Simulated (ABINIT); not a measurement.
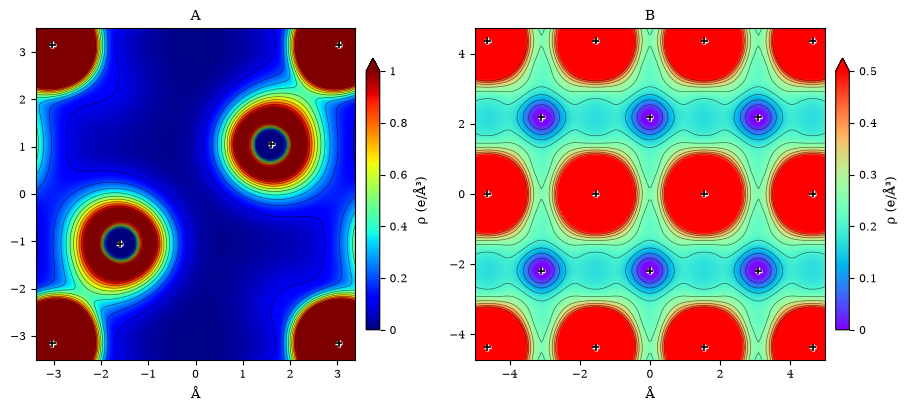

The valence pseudo-density of 2 systems, each on a plane through atoms (crosses mark nuclei in the plane).

These are results of Kohn-Sham DFT of a periodic cell, RPBE, JTH PAW PBE v2.0 in ABINIT 10.8.3, not measurements.

System 1: HfS$_{2}$, the (110) plane of the conventional cell. Space group P-3m1; a structure from a database of computed crystals, not necessarily the ambient phase; computed pressure about 4 GPa in this cell.

```
Hf S
1.0
     3.63966    0.00000    0.00000
    -1.81983    3.15204    0.00000
     0.00000    0.00000    6.05556
Hf S
1 2
Direct
  0.00000 0.00000 0.00000
  0.33333 0.66667 0.23605
  0.66667 0.33333 0.76395
```

System 2: AlPt, the (11̄0) plane of the conventional cell. Space group Pm-3m; a structure from a database of computed crystals, not necessarily the ambient phase; computed pressure about 2 GPa in this cell.

```cif
data_structure
_symmetry_space_group_name_H-M 'P 1'
_symmetry_Int_Tables_number 1
_cell_length_a 3.0915
_cell_length_b 3.0915
_cell_length_c 3.0915
_cell_angle_alpha 90.000
_cell_angle_beta 90.000
_cell_angle_gamma 90.000
_cell_volume 29.55
loop_
_atom_site_label
_atom_site_type_symbol
_atom_site_fract_x
_atom_site_fract_y
_atom_site_fract_z
_atom_site_occupancy
Pt1 Pt 0.50000 0.50000 0.50000 1
Al1 Al 0.00000 0.00000 0.00000 1
```

Match each panel to its system.

Panel A is system 1, HfS$_{2}$: the plane holds Hf and S. Hf–S (2.54 Å): ρ at the midpoint is about 0.45 e/Å³. Panel B is system 2, AlPt: the plane holds Pt and Al. Al–Pt (2.68 Å): ρ at the midpoint is about 0.34 e/Å³.

Of two timed runs behind this (RPBE single point; inputs of 2 to 3 atoms), the shorter took 10 s of wall time and the longer 57 s, on one thread of Arm Neoverse V2 or Intel Xeon 6975P-C (Granite Rapids). Launch command: `abinit run.abi > log 2>&1`. The hosts were shared with other jobs.
